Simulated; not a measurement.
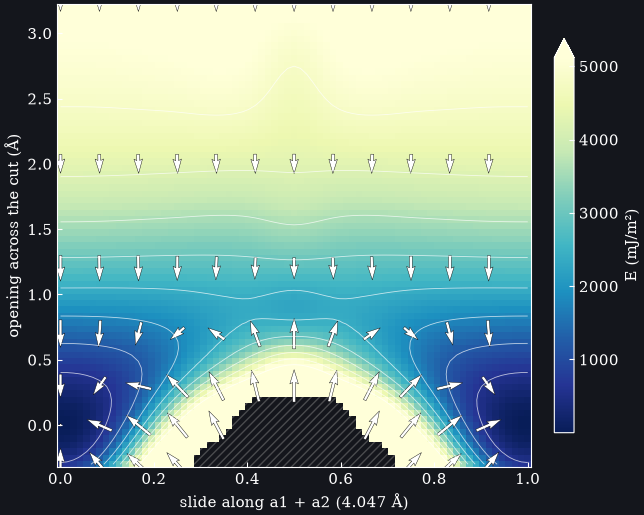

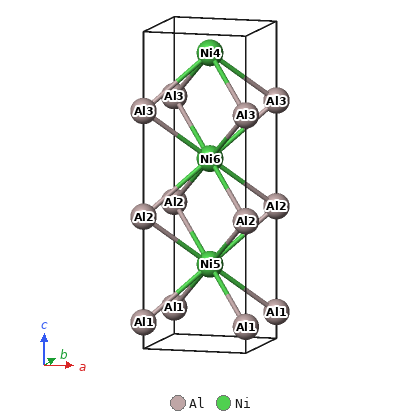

Energy landscape of AlNi (Pm-3m, No. 221; 6 atoms in the cell). 
- Rigid slide and opening across a plane, one cut a cell; the plane is (1 0 0) of the conventional cell, and the faces at the cut hold Ni and Al.
- Coordinates scanned: (1) slide along a1 + a2 (4.047 Å); (2) opening across the cut.
- Nothing is relaxed (rigid halves).
- The grid has 12 × 7 points; 44 points were computed and 32 follow by symmetry. At 8 points there is no value (left out of the scan, as a rule where atoms come close).
- Points are written as (first, second).
- Energies are in mJ/m², from the lowest grid point.
- The runs have no spin polarisation; a magnetic state may lie lower.
- Method: DFT PBEsol, scalar-relativistic, plane waves, PAW. Settings: cutoff 520 eV, k-mesh 15×15×5 in the order of the run's cell vectors, gaussian smearing 0.15 eV, no spin polarisation.

In the figure: a smooth colour map with a few white contour lines, arrows along the force (downhill), their lengths compressed, one colour for all values above the top of the scale, hatched blanks where no value was computed. Between grid points the surface is interpolated. The second picture is the structure at the lowest point

### Describe this landscape.

The lowest grid point is at (0.000, 0.0 Å). The highest grid point, (0.250, −0.3 Å), lies 13737 mJ/m² above the lowest.

The whole map (44 points run) took 27 min on 4 threads of Arm Neoverse V1, with other jobs on the host.

PAW datasets: the set soft_1.
